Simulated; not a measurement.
# TiO$_{2}$: what the fields show

```yaml
crystal:
  lattice:
    - [4.50784, -4.50784, 0.00000]
    - [4.69183, 4.69183, 0.00000]
    - [0.00000, 0.00000, 2.95921]
  atoms:
    - { symbol: Ti, position: [0.00000, 0.00000, 0.50000] }
    - { symbol: Ti, position: [0.50000, 0.50000, 0.50000] }
    - { symbol: Ti, position: [0.50000, 0.00000, 0.00000] }
    - { symbol: Ti, position: [0.00000, 0.50000, 0.00000] }
    - { symbol: O, position: [0.00000, 0.30432, 0.50000] }
    - { symbol: O, position: [0.50000, 0.80432, 0.50000] }
    - { symbol: O, position: [0.19568, 0.00000, 0.00000] }
    - { symbol: O, position: [0.69568, 0.50000, 0.00000] }
    - { symbol: O, position: [0.80432, 0.00000, 0.00000] }
    - { symbol: O, position: [0.30432, 0.50000, 0.00000] }
    - { symbol: O, position: [0.50000, 0.19568, 0.50000] }
    - { symbol: O, position: [0.00000, 0.69568, 0.50000] }
```

Space group Cmmm; a cell that goes back to a database of computed crystals (as listed there, or changed since), not necessarily the ambient phase; computed pressure about 5 GPa in this cell.

These are results of Kohn-Sham DFT of a periodic cell, PBE, built-in PAW, not measurements.

In a PAW calculation such maps are meaningful between the atoms, not at the nuclei.

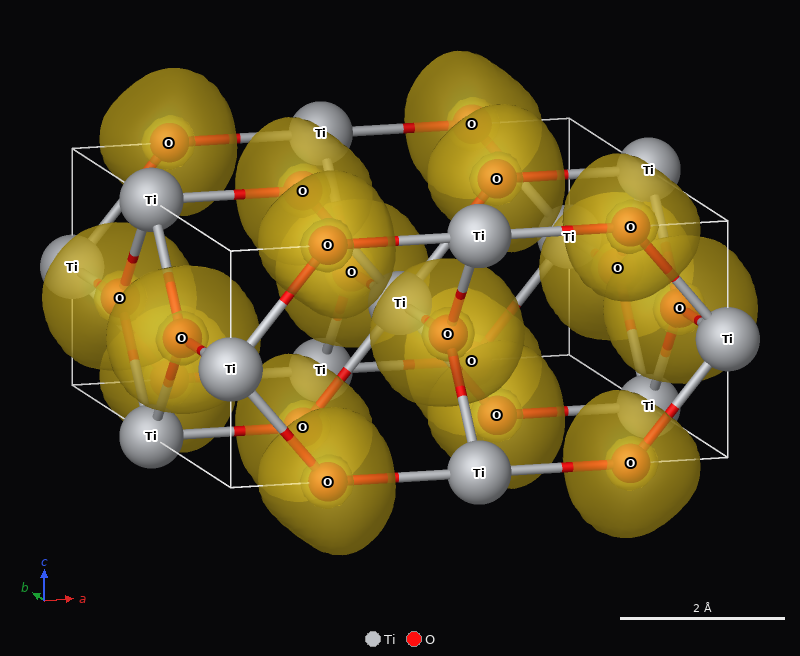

Figure 1. Isosurface of the ELF at 0.65 (yellow), seen slightly off an axis. Only the valence region is drawn (cores and ρ < 0.01 e/Å³ removed). Sticks mark near contacts.

Q: What do the ELF domains correspond to?

A: At this value the surface marks out eight regions wrapped around O (the valence shell of each), counted in one cell of 12 atoms. Any copies at cell faces, edges or corners count once. Profiles from the grid: Ti–O (1.94 Å): the ELF peaks at about 0.80 in the valence shell of O, 0.6 Å from its nucleus, and is about 0.20 at the midpoint: no shared electron pair shows on this line. Ti–O (2.02 Å): the ELF peaks at about 0.85 in the valence shell of O, 0.6 Å from its nucleus, and is about 0.20 at the midpoint; no shared electron pair shows on this line.

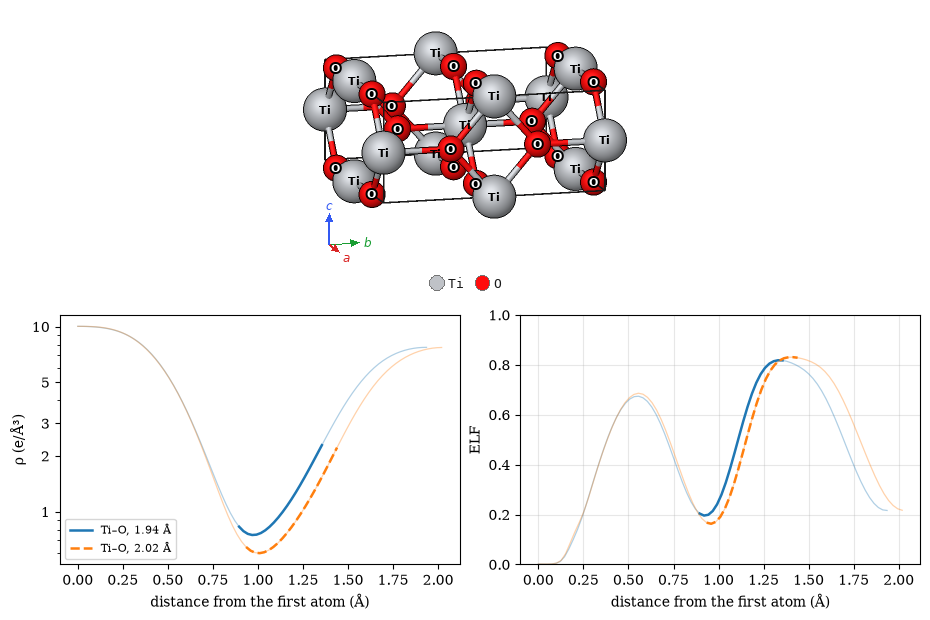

Figure 2. Valence pseudo-density and electron localisation function along straight lines between neighbouring atoms. Thin, pale parts lie inside the atomic spheres. The structure is drawn too.

Q: What can be read from the curves?

A: Ti–O (1.94 Å): the density is about 0.75 e/Å³ at the midpoint; the ELF peaks at about 0.80 in the valence shell of O, 0.6 Å from its nucleus, and is about 0.20 at the midpoint: no shared electron pair shows on this line.
Ti–O (2.02 Å): ρ at the midpoint is about 0.6 e/Å³; the ELF peaks at about 0.85 in the valence shell of O, 0.6 Å from its nucleus, and is about 0.20 at the midpoint (no shared electron pair shows on this line).

Q: Does the calculation give a band gap?

A: It is gapped, with a Kohn–Sham gap of 1.9 eV on the k-point mesh (the band edges may lie off the mesh, which would make the gap smaller).

The PBE band structure behind this (6 atoms in its input) took 3.7 s of wall time on 2 threads of Intel Xeon 6975P-C (Granite Rapids), with a peak memory of 0.52 GiB. Launch command: `dft run input.yaml --threads 2 --pin off --max-ram 5632MiB --backend cpu --events-out ev --progress --plain --runs-dir out`. The host was shared, so the time is rough. The program was a development build.
